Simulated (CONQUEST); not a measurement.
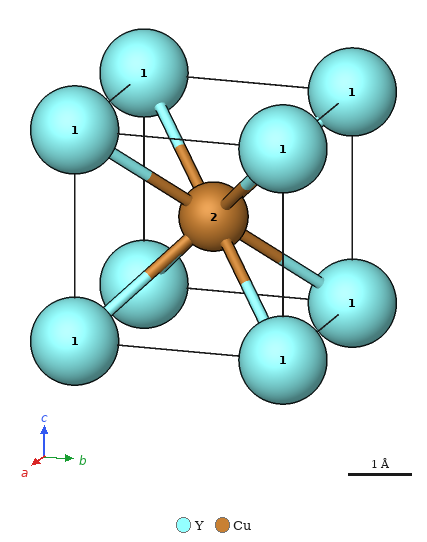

Fig. 1: The input geometry (ball-and-stick view of the cell of the calculation, seen slightly off an axis; atoms are numbered from 1 in the order of the input). Near neighbours in the crystal (not all of them lie inside the picture): Y has 8 Cu at 3.03 Å; Cu has 8 Y at 3.03 Å.

# YCu: band-structure run

System: YCu (Pm-3m, 2 atoms in the cell).
Method: Kohn-Sham DFT of a periodic cell, PBE with D2, PseudoDojo NC PBEsol, spin-polarised (CONQUEST 1.3).

The structure derives from a Materials Project entry. The geometry was changed: volume scaled by 1.04.

What the program printed:
```
Simulation cell dimensions:     6.6209 a0 x     6.6209 a0 x     6.6209 a0

      Atomic coordinates (a0)
         Atom         X         Y         Z  Species
            1    0.0000    0.0000    0.0000        1
            2    3.3104    3.3104    3.3104        2
    Using
        This calculation includes non-local pseudopotentials,
         with a maximum core radius of      8.94382930

    Job title: YCu
    Job to be run: static calculation

    Ground state search:
      Support functions represented with PAO basis
      1:1 PAO to SF mapping
      Spin-polarised electrons; population difference free
      Solving for the K matrix using diagonalisation
      Using Fermi-Dirac smearing

    Integration grid size:     32 x   32 x   32

    Integration grid spacing:  0.207 a0 x 0.207 a0 x 0.207 a0

    Number of species:  2
    --------------------------------------------------------
    |   #  mass (au)  Charge (e)  SF Rad (a0)  NSF  Label  |
    --------------------------------------------------------
    |   1     88.910      11.000        9.311   10  Y      |
    |   2     63.550      19.000        7.242   10  Cu     |
    --------------------------------------------------------

    The functional used will be GGA PBE96

           radial cut-off to be used is taken to be max PAO cut-off radius for this species:    8.943829

           greatest ang. mom. for making density from PAOs:  2

           radial cut-off to be used is taken to be max PAO cut-off radius for this species:    7.031809

           greatest ang. mom. for making density from PAOs:  2
    Minimum blocs/proc is      512. Maximum blocs/proc is      512
    set_atom_dens: In set_atomic_density, electrons (spin=1):      15.300000000000
    set_atom_dens: In set_atomic_density, electrons (spin=2):      14.700000000000
 matrix_size & matrix_size_padH =           20          20

    Screened ion int: energy:    -193.073750477478 Ha

          Harris-Foulkes Energy            :      -230.530331776647785 Ha
          GroundState Energy (E-(1/2)TS)   :      -230.530931152914150 Ha
          Free Energy (E-TS)               :      -230.531530529180515 Ha
          DFT Total Energy                 :      -230.513534123633264 Ha
          Total number of electrons        :        30.000034123587554
          Number of electrons spin up      :        15.000092680796348
          Number of electrons spin down    :        14.999941442791204
          Spin polarisation (NeUP - NeDN)  :         0.000151238005143
      | Number of electrons (u/d)=        15.000093       14.999941
      |* band energy as 2Tr[K.H] =       -38.944273683919199 Ha
      |  screened ion-ion energy =      -193.073750477477887 Ha
      |  Ha correction           =         1.675588495694814 Ha
      |  XC correction           =        -0.151429542329595 Ha
      | GS Energy as E-(1/2)TS   =      -230.530931152914150 Ha
      | Free Energy as E-TS      =      -230.531530529180515 Ha
      |* Harris-Foulkes energy   =      -230.530331776647785 Ha
      |* DFT total energy        =      -230.513534123633264 Ha
      |  estimated accuracy      =        -0.016797653014521 Ha
    get_E_and_F: Change in energy during last step of electronic optimisation:  0.00000E+00

    BIBLIOGRAPHY: Please consider citing the following references in the conquest.bib file

    CONQUEST:         Bowler2002pt, Miyazaki2004, Nakata2020
    Basis:            Bowler2019
    DM:               Bowler:2006xr
    Pseudopotentials: Hamann2013, Bowler2019
    XC functional:    Perdew1996

    Warnings written to file Conquest_warnings; please check
```

File coords.dat:
```
    6.6208862642     0.0000000000     0.0000000000
    0.0000000000     6.6208862642     0.0000000000
    0.0000000000     0.0000000000     6.6208862642
2
  0.0000000000   0.0000000000   0.0000000000 1 T T T
  0.5000000000   0.5000000000   0.5000000000 2 T T T
```

This output came from the following input.

Input file:
```
IO.Title YCu
IO.Coordinates coords.dat
IO.FractionalAtomicCoords T
IO.Iprint 2
IO.Iprint_init 1
General.NumberOfSpecies 2
General.PseudopotentialType hamann
General.FunctionalType 101
General.DifferentFunctional T
General.DFT_D2 T
AtomMove.TypeOfRun static
AtomMove.FullStress T
Grid.GridCutoff 100
DM.SolutionMethod diagon
Diag.MPMesh F
Diag.kT 0.00183747
minE.SCTolerance 1e-6
SC.MaxIters 100
Spin.SpinPolarised T
Spin.FixSpin F
SC.LinearMixingFactor 0.3
SC.MaxPulay 8
General.PartitionMethod Hilbert
minE.SelfConsistent F
General.LoadRho T
Diag.KspaceLines T
Diag.NumKptLines 6
Diag.NumKpts 8
IO.writeDOS T
%block ChemicalSpeciesLabel
1 88.910 Y
2 63.550 Cu
%endblock
%block Y
Atom.SpinNeUp 5.5000
Atom.SpinNeDn 5.5000
%endblock
%block Cu
Atom.SpinNeUp 9.8000
Atom.SpinNeDn 9.2000
%endblock
%block Diag.KpointLines
0.000000 0.000000 0.000000
0.000000 0.500000 0.000000
0.000000 0.500000 0.000000
0.500000 0.500000 0.000000
0.500000 0.500000 0.000000
0.000000 0.000000 0.000000
0.000000 0.000000 0.000000
0.500000 0.500000 0.500000
0.500000 0.500000 0.500000
0.000000 0.500000 0.000000
0.500000 0.500000 0.000000
0.500000 0.500000 0.500000
%endblock
```

Launch command:
```bash
Conquest (self-consistent run, then this one in the same folder)
```

Results in brief:

- outcome: converged
- space group (tolerance 0.01 Å): Pm-3m (221)
- electrons treated: 30
- Fermi energy of the self-consistent step: −4.584 eV
- gap on the band path: 0.00 eV
- net moment of the cell: 0.00 μB
- hardware: 1 thread of AMD EPYC (Zen 3), 16 GiB of memory available, shared host
- wall time: 7.5 s
- peak memory: 0.2 GiB

Settings noted for this run: General.PartitionMethod set to Hilbert. Further notes kept with the run: read_and_write: Functional in input file differs to pseudopotential but proceeding: 101 -116133. Points of doubt noted for this run: potential of other functional; small atomic basis.
